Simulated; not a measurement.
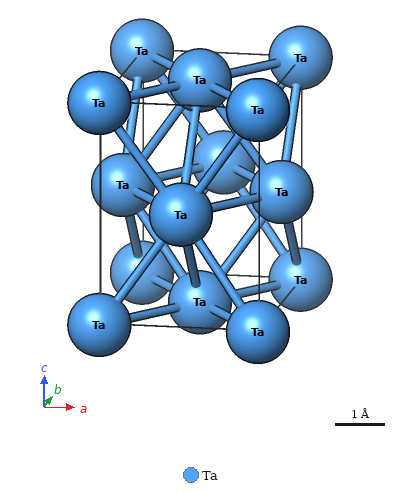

The structure as given in the input (ball-and-stick view of the cell 2 times as large as that of the calculation, set on its symmetry axes, seen slightly off an axis). An atom can appear more than once, as a periodic image.

**Ta: single-point calculation**

The run: single-point calculation of Ta (Cmcm, 2 atoms in the cell). Method and program: DFT PBE, scalar-relativistic, plane waves, PAW, no spin polarisation.

The structure derives from an entry of the Crystallography Open Database. It belongs to a series of runs on one base structure; here: mode 4 (88.7 1/cm) frozen in, largest displacement +0.125 A. Figures and captions count atoms from 1; the log counts them from 0 in places.

Output
```
Engine: dft, x86_64-unknown-linux-gnu
Pseudopotentials: kind: paw
Pseudopotential: Ta, paw, valence charge 13, recommended cutoff 420 eV (normal), Ta.paw
Functional definition: PBE
  parameter kappa = 0.804
  parameter beta = 0.06672455060314922
  exchange = pbe_x(kappa = kappa, mu = beta*pi^2/3)
  correlation = pbe_c(beta = beta)
Crystal: 2 atoms, lattice volume = 36.554 Å³
Basis set: ecut = 420 eV, 729 PW (Γ), exchange–correlation on 40×40×64 points (8 copies of the dense FFT grid, shifted against one another)
Bands: 17, of which v1, the nominal top of the filled ones, is band 13 counted from 1 (12 counted from 0)
Symmetry: 8 space group operations
Space group: Cmcm (ITA 63), of the structure as read, at distance tolerance 3.3e-5 Å
k-points: 1064 of 6776
Non-local potential: Ta, projectors of the file, l = 0: 3, l = 1: 2, l = 2: 2, l = 3: 1
PAW form: soft (Blöchl's): semilocal exchange-correlation on the pseudo side does not see the compensation charge
PAW one-centre angular grid: Ta, 590 points (default); XC on 64 Gauss nodes
Initial density: superposition of atomic densities (neutral atoms: chi_scale 0, normalization atom), corrected by the library's trained network
Initial wavefunctions: pseudopotential atomic-orbital guess
Functional: x = pbe(κ = 0.804, μ = 0.2195149727645171), c = pbe(β = 0.06672455060314922)
SCF iter   1: F=—  HF=-19864.436707 eV  |F-HF|=—  |Δ(HF+E_count)|=         —  Δρ=2.53e-3  dr2=1.12e-3  ethr=1.77e-3  ⟨swp⟩=5.0  Hψ=78437  notcnv=0
preconditioner: auto → none  [metal: Δε(μ)=0.001 eV  Ē_g=4.868 eV  σ=0.150 eV  W_gap=0.00  n_scr=6 (ndim 8)  ℏωp=19.4 eV  f_vac=0.000  D(μ)=2.77/eV (n_scr^D=30)  sad-step TF]
SCF iter   2: F=—  HF=-19864.437028 eV  |F-HF|=—  |Δ(HF+E_count)|=   3.21e-4  Δρ=1.44e-3  dr2=4.83e-4  ethr=4.31e-6  ⟨swp⟩=2.1  Hψ=36452  notcnv=0
SCF iter   3: F=—  HF=-19864.437073 eV  |F-HF|=—  |Δ(HF+E_count)|=   4.53e-5  Δρ=4.71e-4  dr2=5.04e-5  ethr=1.86e-6  ⟨swp⟩=3.0  Hψ=32888  notcnv=0
SCF iter   4: F=—  HF=-19864.437068 eV  |F-HF|=—  |Δ(HF+E_count)|=   4.47e-6  Δρ=1.67e-4  dr2=4.27e-6  ethr=1.94e-7  ⟨swp⟩=2.5  Hψ=30342  notcnv=0
iter 5 did not close the SCF: its close was put off for the readings that it lacked (scf_convergence_deferred on its scf_iter line)
SCF iter   5: F=-19864.437067 eV  HF=-19864.437067 eV  |F-HF|=1.10e-8  |Δ(HF+E_count)|=   1.62e-6  Δρ=2.53e-5  dr2=6.42e-8  ethr=1.64e-8  ⟨swp⟩=2.0  Hψ=31760  notcnv=0
SCF iter   6: F=-19864.437067 eV  HF=-19864.437067 eV  |F-HF|=2.67e-9  |Δ(HF+E_count)|=   2.55e-8  Δρ=4.46e-6  dr2=4.02e-9  ethr=2.47e-10  ⟨swp⟩=6.0  Hψ=109282  notcnv=0
SCF 1 converged in 6 iterations: F = -19864.437067 eV  dr2 = 4.02e-9
  greatest PAW one-centre occupation: 0.999 electrons in one spin orbital (limit 2), on the Ta atom at site 1 (counted from 0), in its partial waves of l = 0
```

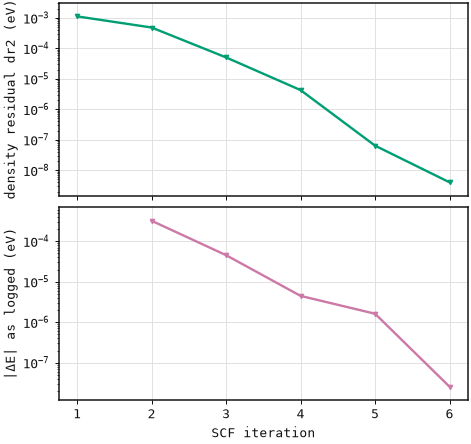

Convergence of the self-consistent field: density residual dr2 and size of the energy change against the SCF iteration. The residual falls at every step.

```
SCF converged after 6 iterations
Free energy (F): -19864.437067 eV
Harris-Foulkes:  -19864.437067 eV  (|F-HF|=2.67e-9)
Internal energy: -19864.405908 eV  (E = F + TS)
E sigma→0 (E₀):  -19864.421488 eV
Entropy (-TS):   -0.031159 eV (-15.579 meV/atom)
Fermi energy:    18.432848 eV
--- Per-component energies (eV) ---
  E_band       = -214.787455
  E_kinetic    = 731.395332
  E_local      = -1112.702508  (includes V_loc(G=0)·N_el)
  E_nonlocal   = 29.496562
  E_hartree    = 385.360191
  E_xc         = -436.729109
  E_vxc        = -407.842515  (∫ρ·V_xc dr)
  E_paw        = -16793.195546  (= ΣΔE_a)
  E_vpaw       = -225.856118  (= ΣTr[D̂ρ^β])
  E_aug_tail   = 0.000271  (compensation charges beyond the density's cutoff)
  E_ewald      = -2668.031101
  E_smearing   = -0.031159  (= −TS)
  E_closure    = 0.000000  (closes the sum)
  Σ components = -19864.437067   (vs F -19864.437067, Δ=0.00e0)
--- Forces (eV/Å), atoms counted from 1 ---
  atom   1  Ta    -0.43228750     0.43228750     0.00000000
  atom   2  Ta     0.43228750    -0.43228750     0.00000000
  max |Σ_I F_I| component: 5.55e-17 eV/Å
--- Stress (GPa, compression-positive) ---
        0.903348       0.026648       0.000000
        0.026648       0.903348       0.000000
        0.000000       0.000000       1.047371
  P = ⅓ Tr σ = 0.9514 GPa (9.514 kbar)
--- Band table (eV; the first three rows and the last of 1064) ---
  k-point 0: bands = ["-48.7739", "-48.6655", "-15.8612", "-15.0951", "-14.7665", "-14.7549", "-14.7396", "-14.7325", "10.4905", "14.0253", "16.8778", "18.9728", "19.2062", "19.2098", "19.8618", "22.0412", "22.0740"]
  k-point 1: bands = ["-48.7725", "-48.6669", "-15.8482", "-15.0910", "-14.7661", "-14.7593", "-14.7548", "-14.7329", "10.5468", "14.0221", "16.8945", "18.9345", "19.1891", "19.2686", "19.7172", "21.9019", "22.1077"]
  k-point 2: bands = ["-48.7685", "-48.6709", "-15.8096", "-15.0788", "-14.7996", "-14.7723", "-14.7647", "-14.7341", "10.7131", "14.0044", "16.9452", "18.8241", "19.1334", "19.3545", "19.4430", "21.7707", "21.9098"]
  k-point 1063: bands = ["-48.6248", "-48.6248", "-15.7260", "-15.7260", "-15.3214", "-15.3214", "-15.1215", "-15.1215", "15.2593", "15.2593", "16.6028", "16.6028", "19.4501", "19.4501", "20.1835", "20.1835", "25.5127"]
```

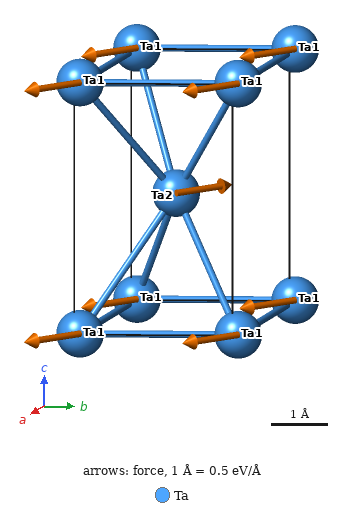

Forces on the atoms as orange arrows (ball-and-stick view of the cell of the calculation, seen slightly off an axis; atoms are numbered from 1 in the order of the input). The largest act on Ta1, Ta2 (0.61 eV/Å). The geometry is not a stationary point of this energy.

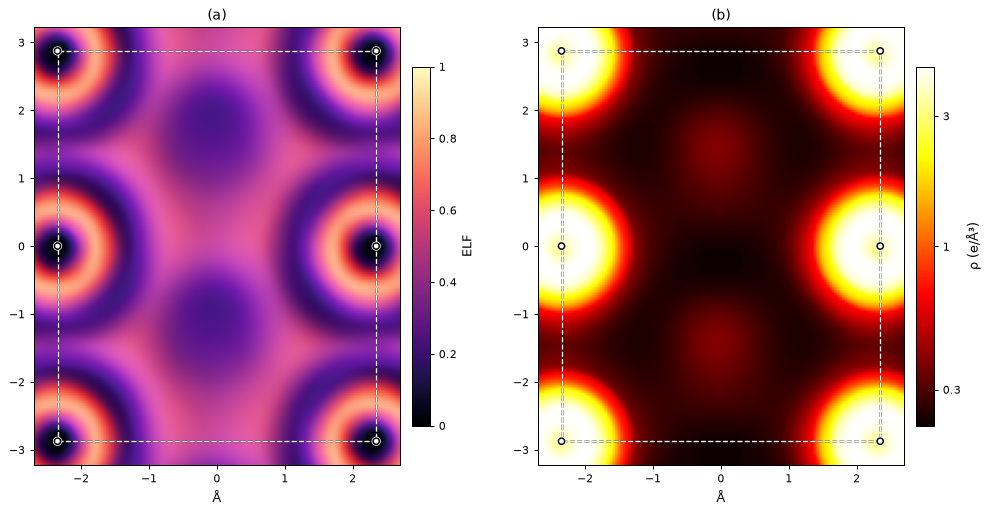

(a) ELF; (b) valence charge density (pseudo) on the (110) plane of the conventional cell. Circles mark the nuclei in the plane (Ta). Ta–Ta (2.87 Å): ρ is about 0.3 e/Å³ halfway; the ELF is about 0.30 at the midpoint (no shared electron pair). Away from the nuclei the density in this plane falls to 0.22 e/Å³ at its lowest. The ELF has a maximum of about 0.55 in the space between the atoms. The strong features right at Ta lie inside the PAW spheres (semicore, d or f shells) and say nothing about bonding. The plotted fields are those of the smooth pseudo-waves, so they aren't physical inside the PAW spheres.

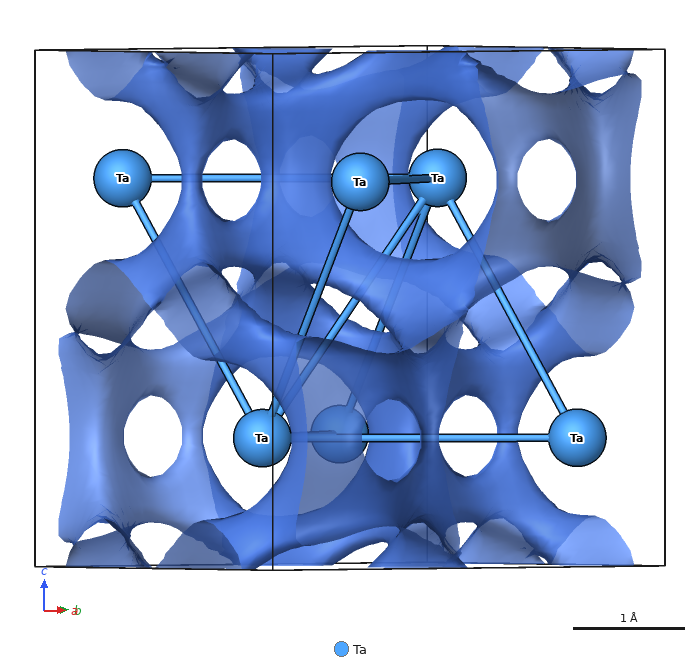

Isosurface of the ELF at 0.45 (blue), seen at an oblique angle. Only the valence region is drawn (cores and ρ < 0.01 e/Å³ removed). Sticks mark near contacts. The outline is the cell set on symmetry axes. Values along some short contacts: Ta–Ta (2.87 Å): the ELF is about 0.30 at the midpoint (no shared electron pair).

This output came from the following input.

The input
```yaml
crystal:
  lattice:
    - [-1.6593948201, 1.6593948201, 1.6593948201]
    - [1.6593948201, -1.6593948201, 1.6593948201]
    - [3.3187896402, 3.3187896402, 0.0]
  atoms:
    - { symbol: Ta, position: [-0.0266327057, 0.0266327057, 0.0] }
    - { symbol: Ta, position: [0.5266327057, 0.4733672943, 0.5] }
basis:
  ecutwfc: 420
kpoints:
  mp_grid: { grid: [22, 22, 14] }
hamiltonian:
  xc: pbe
scf:
  occupations: { method: gaussian, width: 0.15 }
output:
  forces: true
  stress: true
  eigenvalues: true
  write_density: true
  write_potential: true
  elf: true
  volumetric_format: npy
```

Launched with:
```bash
dft run input.yaml --threads 2 --pin off --max-ram 5120MiB --backend cpu --events-out ev --progress --plain --runs-dir out
```

Summary

- outcome: converged
- space group (tolerance 0.01 Å): Cmcm (63)
- electrons treated: 26
- free energy: −19864.4371 eV
- Fermi energy: 18.433 eV
- gap on the k-point mesh: none (metallic)
- pressure: 0.95 GPa
- largest force (length of the vector): 0.611 eV/Å
- hardware: 2 threads of Intel Xeon @ 2.50GHz (Skylake/Cascade Lake), 189 GiB of memory available, shared host
- wall time: 48 s (CPU time 91 s)
- peak memory: 0.78 GiB

Remarks

Spin–orbit coupling is left out, which matters for Ta.
